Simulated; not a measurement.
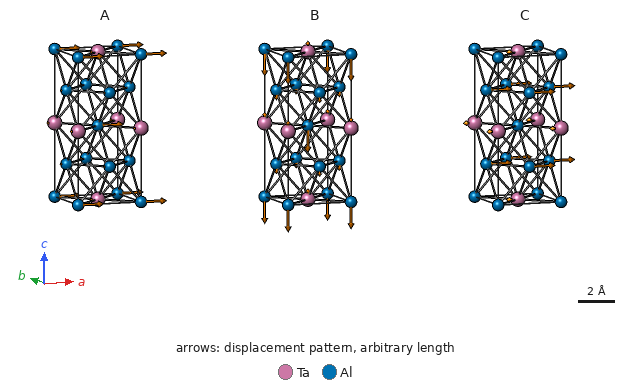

Three optical modes of solid TaAl3 relaxed at 5 GPa at the zone centre, in no order (one member of each degenerate set). Displacements are drawn as orange arrows; their common scale and sign are arbitrary. A ball-and-stick model of the conventional cell (2 times the calculation's cell), seen slightly off an axis. Lengths and directions refer to the drawn axes.

Level of theory: DFT PBEsol, scalar-relativistic, plane waves, PAW. Settings: plane-wave cutoff 420 eV; k-point mesh 16 × 16 × 16; occupations fermi dirac; smearing width 0.15 eV; target pressure 5 GPa; no spin polarisation.

The frequencies depend somewhat on the k-mesh and the smearing.

> Order them from the lowest to the highest frequency (imaginary ones first).

B (172 cm⁻¹), C (220 cm⁻¹), A (353 cm⁻¹). B, A₂u: The Al (2a) and Al (4d) sublattices move against the Ta sublattice, along c; the kinetic energy is shared as Al 77 %, Ta 23 %. C, E_u: The Al (2a) atoms hardly move; the Al (4d) sublattice moves against the Ta sublattice, along a; the kinetic energy is shared as Al 78 %, Ta 22 %. A, E_u: The Al (2a) sublattice moves against the Ta and Al (4d) sublattices, along a; the kinetic energy is shared as Al 91 %, Ta 9 %. The crystal is metallic in this run.

A run of the PBEsol phonon calculation behind this took 6.9 min of wall time on one thread of Arm Neoverse V1, with a peak memory of 2 GiB. The command was `dft run input.yaml --threads 1 --pin off --max-ram 3072MiB --backend cpu --events-out ev --progress --plain --runs-dir out`. The host was shared, and the program was a development build.
